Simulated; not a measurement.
System: AlGa₃N₄, space group P-43m (No. 215).

The given structure:
```
CELL_PARAMETERS angstrom
4.45237 0.00000 0.00000
0.00000 4.45237 0.00000
0.00000 0.00000 4.45237
ATOMIC_POSITIONS crystal
Al 0.00000 0.00000 0.00000
Ga 0.50000 0.50000 0.00000
Ga 0.50000 0.00000 0.50000
Ga 0.00000 0.50000 0.50000
N 0.75504 0.75504 0.24496
N 0.75504 0.24496 0.75504
N 0.24496 0.75504 0.75504
N 0.24496 0.24496 0.24496
```

How it was computed, with an electronic-structure code: harmonic phonon frequencies at the zone centre with atoms at rest in the given cell, without the long-range term of polar modes, the three translations left out, imaginary frequencies are negative; plane waves with PAW datasets, Γ-centred k mesh. Level: PBEsol, no spin polarisation.

- wave cutoff: 420 eV
- k mesh: 6×6×6
- occupations: fixed
- pressure: 2 GPa
- phonon method: linear response

Predict the zone-centre optical phonon frequencies (the three acoustic modes are left out).

No frequency is imaginary, so the structure is stable to these displacements (zone-boundary modes weren't tested here). The highest mode lies at 700.1 cm⁻¹ (without the field of polar modes). The optical modes lie at 188.6 (×3), 232.6 (×3), 413.0 (×3), 567.3 (×3), 603.5 (×3), 661.2 (×3), 680.1 (×2), 700.1 cm⁻¹.

```csv
frequency (cm⁻¹)
188.6
188.6
188.6
232.6
232.6
232.6
413.0
413.0
413.0
567.3
567.3
567.3
603.5
603.5
603.5
661.2
661.2
661.2
680.1
680.1
700.1
```

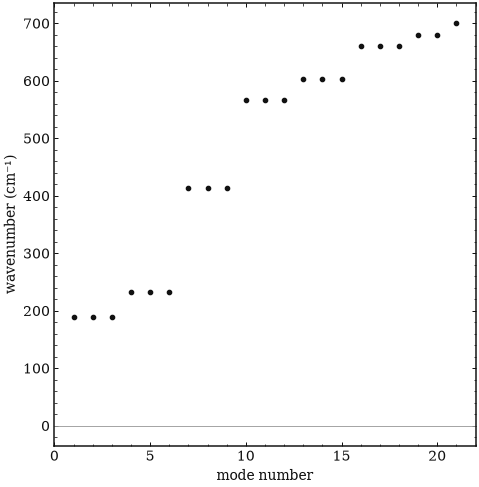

Keep in mind: response not fully shown to be converged on the k mesh.

Timing: the PBEsol phonon run behind this took 1.8 min (wall time) on 2 threads of Intel Xeon 6975P-C (Granite Rapids), with a peak memory of 1.9 GiB. The command was `dft run input.yaml --threads 2 --pin off --max-ram 6144MiB --backend cpu --events-out ev --progress --plain --runs-dir out`. The host was shared, and the program was a development build.
